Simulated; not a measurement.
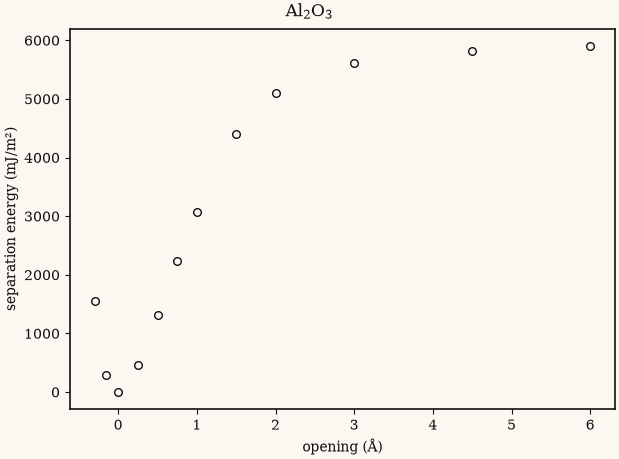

The picture above shows the separation energy against opening for Al₂O₃, space group Cmc2_1 (No. 36).

Starting cell:
```yaml
crystal:
  lattice:
    - [0.00000, 5.46787, 0.00000]
    - [-4.81718, 2.73394, 0.00000]
    - [0.00000, 0.00000, 9.77858]
  atoms:
    - { symbol: Al, position: [0.67106, 0.33537, 0.08613] }
    - { symbol: Al, position: [0.67106, 0.33537, 0.58613] }
    - { symbol: Al, position: [0.00643, 0.66463, 0.08613] }
    - { symbol: Al, position: [0.00643, 0.66463, 0.58613] }
    - { symbol: Al, position: [0.99357, 0.33537, 0.83613] }
    - { symbol: Al, position: [0.99357, 0.33537, 0.33613] }
    - { symbol: Al, position: [0.32894, 0.66463, 0.83613] }
    - { symbol: Al, position: [0.32894, 0.66463, 0.33613] }
    - { symbol: O, position: [0.21932, 0.00000, 0.86676] }
    - { symbol: O, position: [0.21932, 0.00000, 0.36676] }
    - { symbol: O, position: [0.65931, 0.44211, 0.91392] }
    - { symbol: O, position: [0.65931, 0.44211, 0.41392] }
    - { symbol: O, position: [0.10141, 0.55789, 0.91392] }
    - { symbol: O, position: [0.10141, 0.55789, 0.41392] }
    - { symbol: O, position: [0.89859, 0.44211, 0.66392] }
    - { symbol: O, position: [0.89859, 0.44211, 0.16392] }
    - { symbol: O, position: [0.34069, 0.55789, 0.66392] }
    - { symbol: O, position: [0.34069, 0.55789, 0.16392] }
    - { symbol: O, position: [0.78068, 0.00000, 0.11676] }
    - { symbol: O, position: [0.78068, 0.00000, 0.61676] }
```

How it was computed, with an electronic-structure code: rigid opening of a crystal across a plane by lengthening cell vector c along the normal, one cut a cell, unrelaxed, by plane-wave density functional theory with PAW datasets, free energies less that of the undisturbed cell; scalar-relativistic. Level: LDA, no spin polarisation.

- wave cutoff: 420 eV
- k mesh: 5×5×3
- occupations: Gaussian
- smearing width: 0.05 eV
- k shift: (0, 0, 0) (mesh steps)
- start: relaxed
- height of the cut: 0 (fraction of cell vector c)

From this curve and the settings, what does the calculation give for the traction and gap on the k mesh at the same points?

The traction goes from −131 GPa at opening −0.30 Å to 0 GPa at 6.00 Å, not monotonically, with a high of 37 GPa at 0.50 Å. The gap on the k mesh is closed at 4 of the 12 points and is largest, 4.279 eV, at 0.00 Å.

| opening (Å) | traction (GPa) | gap on the k mesh (eV) |
| --- | --- | --- |
| −0.30 | −131 | 4.064 |
| −0.15 | −45 | 4.207 |
| 0.00 | 0 | 4.279 |
| 0.25 | 30 | 3.736 |
| 0.50 | 37 | 2.871 |
| 0.75 | 36 | 1.872 |
| 1.00 | 32 | 0.887 |
| 1.50 | 20 | 0.000 |
| 2.00 | 9 | 0.073 |
| 3.00 | 2 | 0.000 |
| 4.50 | 1 | 0.000 |
| 6.00 | 0 | 0.000 |

Caveats: gap closes along the scan on a mesh chosen for the insulator; odd k mesh can miss points on the zone edge.

Timing: 12 of the runs behind this (LDA single point; inputs of 20 atoms) needed 28 to 81 s of wall time each (median 41 s), on 2 threads of Intel Xeon at 2.5 GHz (Skylake/Cascade Lake). Launch command: `dft run input.yaml --threads 2 --pin off --max-ram 5120MiB --backend cpu --events-out ev --progress --plain --runs-dir out`. The hosts were shared, so the times are rough. The program was a development build.
